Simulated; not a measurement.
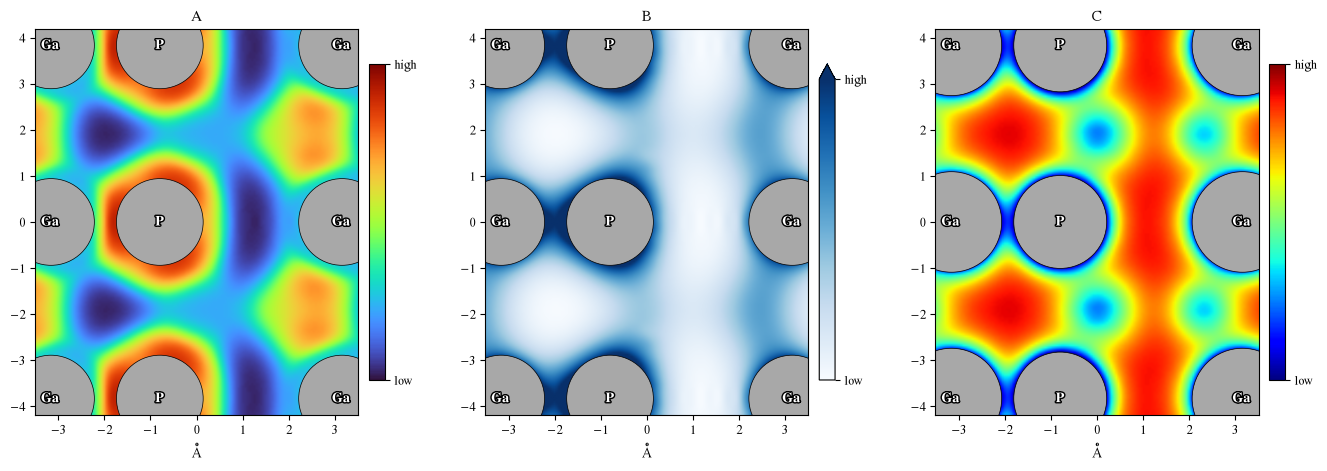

GaP: 3 fields on the (101̄) plane of the calculation cell, with unlabelled colour scales. Grey discs cover the atomic cores.

Space group P6₃mc; a structure from a database of computed crystals, not necessarily the ambient phase.

Theory: DFT PBEsol, scalar-relativistic, plane waves, PAW.

Q: The panels show electron localisation function, electrostatic potential energy of an electron and valence pseudo-density in some order. Assign them.

A: Panel A: electron localisation function. Panel B: valence pseudo-density. Panel C: electrostatic potential energy of an electron (low next to the atoms, rising into the space between them). From the grid: Ga–P (2.36 Å): ρ at the midpoint is about 0.52 e/Å³; the ELF peaks at about 0.90 in the valence shell of P, 0.7 Å from its nucleus, and is about 0.75 at the midpoint.

Timing: the PBEsol cell relaxation behind this (8 atoms in its input) needed 3.1 min of wall time on one thread of Arm Neoverse V2, with a peak memory of 0.77 GiB. The host was shared, and the program was a development build.
